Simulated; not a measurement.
# V3Si (Pm-3n): equation of state with a fit, by script

Where is the equilibrium volume of V3Si (Pm-3n), and how stiff is it? Aim: an equation of state with a fit, for V3Si (Pm-3n), run from a script.

Program: an electronic-structure code through its Python package. Level of theory: DFT PBE, plane waves, PAW. These are calculated values, not measurements.

### Step 1. The structure

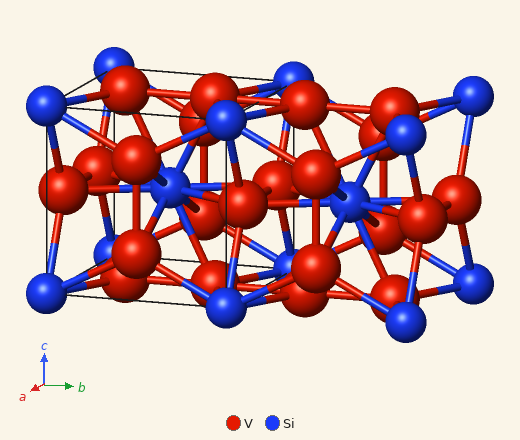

The structure that the script starts from, seen slightly off an axis (vanadium red, silicon blue). 1×2×1 cells are drawn. Atoms on cell faces are repeated.

The script holds or builds the structure itself.

### Step 2. The script

Input file eos_v3si.py:

```python
"""Equation of state of V3Si."""

import warnings

import dft as az
import numpy as np
from pymatgen.analysis.eos import EOS

vectors0 = np.array([
    [4.732, 0.0, 0.0],
    [0.0, 4.732, 0.0],
    [0.0, 0.0, 4.732],
])
sites = [
    ("V", (0.25, 0.0, 0.5), 2.0),
    ("V", (0.5, 0.75, 0.0), 2.0),
    ("V", (0.75, 0.0, 0.5), 2.0),
    ("V", (0.5, 0.25, 0.0), 2.0),
    ("V", (0.0, 0.5, 0.75), 2.0),
    ("V", (0.0, 0.5, 0.25), 2.0),
    ("Si", (0.0, 0.0, 0.0), 0.0),
    ("Si", (0.5, 0.5, 0.5), 0.0),
]


def build(cell):
    crystal = az.Crystal(lattice=az.Lattice.of(cell))
    for symbol, position, moment in sites:
        crystal = crystal.atom(symbol, position, moment=moment or None)
    return crystal


def main() -> None:
    warnings.simplefilter("ignore", az.DeckWarning)

    # scale the volume, keep shape and fractions
    volumes, energies, pressures = [], [], []
    for scale in np.linspace(0.88, 1.12, 7):
        cell = vectors0 * scale ** (1 / 3)
        job = (
            build(cell).calculation()
            .spin(az.SpinTreatment.COLLINEAR)
            .occupations("fermi_dirac", width=0.15)  # fractional filling near the Fermi level
            .basis(420)
            .pseudopotentials("paw")
            .functional(az.Functional.PBE)
            .kpoints(6, 6, 6)
            .stress()  # positive in compression
        )
        summary = job.run(threads=1, pin="off").report
        volumes.append(abs(np.linalg.det(cell)) / len(sites))
        energies.append(summary["free_energy_ev"] / len(sites))
        pressures.append(np.trace(summary["stress_gpa"]) / 3)
        print(f"V = {volumes[-1]:8.4f} A^3/atom  F = {energies[-1]:.5f} eV/atom  P = {pressures[-1]:8.3f} GPa")

    for form in ["vinet", "murnaghan", "pourier_tarantola"]:
        fit = EOS(eos_name=form).fit(volumes, energies)
        print(f"{form:18s} V0 {fit.v0:8.4f} A^3/atom  B0 {fit.b0_GPa:7.1f} GPa  B1 {fit.b1:5.2f}")


if __name__ == "__main__":
    main()
```

### Step 3. Running it

Started as:

```console
python eos_v3si.py
```

Log:

```text
RunWarning: the starting moments were not kept: the SCF closed with an absolute magnetisation of 2.5e-6 μB, where they sum to 12 μB in size (6 sites). That is at most 0.1 of that sum. Measured as dr2_m measures the in/out step, that magnetisation stands 4.9e-13 eV from none, at or under the dr2_threshold of 1.0e-7 eV: it is no larger than a step whose dr2_m would equal this threshold. The system may hold no moment; this SCF shows only that its start led to no more than that. To try another start: raise the starting moments (crystal.atoms[].spin, magnetization.per_species, magnetization.initial_magnetization, or on a non-collinear deck that types none of these the spinor_matrix: blocks that [...]
V =  11.6554 A^3/atom  F = -2343.67677 eV/atom  P =   26.176 GPa
V =  12.1852 A^3/atom  F = -2343.74290 eV/atom  P =   14.242 GPa
V =  12.7150 A^3/atom  F = -2343.77340 eV/atom  P =    4.538 GPa
V =  13.2448 A^3/atom  F = -2343.77490 eV/atom  P =   -3.361 GPa
V =  13.7746 A^3/atom  F = -2343.75277 eV/atom  P =   -9.785 GPa
V =  14.3043 A^3/atom  F = -2343.71148 eV/atom  P =  -15.008 GPa
V =  14.8341 A^3/atom  F = -2343.65461 eV/atom  P =  -19.238 GPa
vinet              V0  13.0058 A^3/atom  B0   191.7 GPa  B1  4.05
murnaghan          V0  13.0049 A^3/atom  B0   190.4 GPa  B1  4.11
pourier_tarantola  V0  13.0061 A^3/atom  B0   192.1 GPa  B1  4.03
```

(Warnings from the package without file and line, shortened, repeats left out.)

Run time: 2.7 min. Hardware: 1 thread of Arm Neoverse V2, shared host; peak memory 0.61 GiB.

### Step 4. Run by run

The 7 runs, in the order started:

```csv
run,volume (Å³/atom),energy from run 4 (meV/atom),pressure (GPa),SCF cycles,CPU time (s)
1,11.655,98.13,26.18,11,21
2,12.185,31.99,14.24,11,20
3,12.715,1.50,4.54,11,20
4,13.245,0.00,-3.36,11,21
5,13.775,22.13,-9.79,11,24
6,14.304,63.42,-15.01,11,26
7,14.834,120.29,-19.24,11,26
```

Energies are free energies F = E - TS of the smeared occupations. 

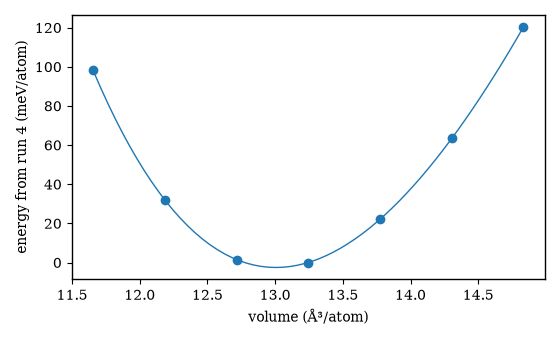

Energy against volume; the line is a third-order Birch-Murnaghan fit.

### Step 5. What came out

| quantity | value |
| --- | --- |
| runs compared | 7 |
| range of energy | 120.29 meV/atom |
| lowest point, volume (Å³/atom) | 13.245 |
| equilibrium volume (fit) | 13.01 Å³/atom |
| bulk modulus (fit) | 191 GPa |

What this shows: A third-order Birch-Murnaghan fit through the 7 points (the script's own form differs a little) has its minimum at 13.01 Å³ an atom, 1.8 % below the typed cell, with a bulk modulus of 191 GPa and dB/dP = 4.1. From that minimum the energy rises by 100.6 meV an atom on the compressed side and 122.8 meV on the expanded side. What to keep in mind:
- The SCF didn't keep the moments it started from (some shrank, vanished or turned); what is printed is the state reached.
- Shape and fractional positions are held along the curve, so the bulk modulus is an upper value where they are free to relax.
- For a metal this k-point mesh is coarse: on a finer one energies can move by several to tens of meV an atom and pressures by half a GPa or more, differences at one mesh by less.
- The smearing is wide enough that free energy and stress hold a thermal part of the electrons.
- Pressure is positive in compression.
- The script silences the warnings on its input, which a real study should read. The starting moments were not kept in at least one run, so it stands on a weaker or other magnetic state than the one typed.
